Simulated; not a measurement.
Input of the run:

```yaml
crystal:
  lattice:
    - [4.05, 0.0, 0.0]
    - [0.0, 4.05, 0.0]
    - [0.0, 0.0, 4.05]
  atoms:
    - { symbol: Zn, position: [0.5, 0.5, 0.5] }
    - { symbol: K, position: [0.0, 0.0, 0.0] }
    - { symbol: F, position: [0.5, 0.0, 0.5] }
    - { symbol: F, position: [0.0, 0.5, 0.5] }
    - { symbol: F, position: [0.5, 0.5, 0.0] }
kpoints:
  mp_grid: { grid: [7, 7, 7] }
  band_path:
    path:
      - [0.0, 0.0, 0.0]
      - [0.0, 0.5, 0.0]
      - [0.5, 0.5, 0.0]
      - [0.0, 0.0, 0.0]
      - [0.5, 0.5, 0.5]
      - [0.0, 0.5, 0.0]
    npoints: 8
scf:
  occupations: { method: fermi_dirac, width: 0.05 }
hamiltonian:
  xc: pbesol
  pseudopotentials: { kind: all_electron, lapw: { basis_error: 0.002 } }
output:
  forces: true
  stress: true
  eigenvalues: true
```

System: cubic perovskite-type KZnF₃, space group Pm-3m (No. 221), 5 atoms in the cell.

Level of theory: PBEsol, all-electron LAPW, no spin polarisation, no spin-orbit coupling, 7×7×7 k mesh, Fermi-Dirac smearing of 0.05 eV.

What will the band structure and density of states look like? The path is Γ–X–M–Γ–R–X.

A wide-gap semiconductor or insulator. The gap along this path is 3.73 eV and indirect, from the valence-band top at R to the conduction-band bottom at Γ; the smallest direct gap is 5.53 eV, at Γ. Two bands meet at the valence-band top at R: it is doubly degenerate (spin aside). The top valence band spans 1.8 eV and the lowest conduction band 4.6 eV. The direct gaps are 8.02 eV at M, 8.36 eV at R and 8.14 eV at X.

LDA, GGA and most meta-GGA functionals understate gaps.

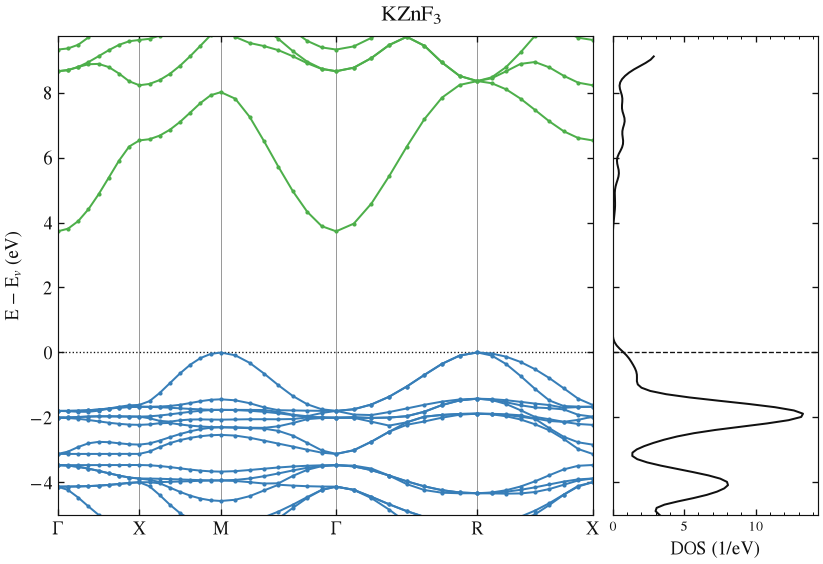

Band structure and density of states. Energies are counted from the top of the valence band. The DOS curve is built from the levels of the k mesh with Gaussians 0.55 eV wide, which also blur the band edges; ripples of that width can come from the mesh.

The PBEsol band structure behind this (5 atoms in its input) needed 5.7 s of wall time on 4 threads of Intel Xeon 6975P-C (Granite Rapids), with a peak memory of 0.5 GiB. Launch command: `dft run input.yaml --threads 4 --pin off --max-ram 12288MiB --backend cpu --events-out ev --progress --plain --runs-dir out`. The host was shared, and the program was a development build.
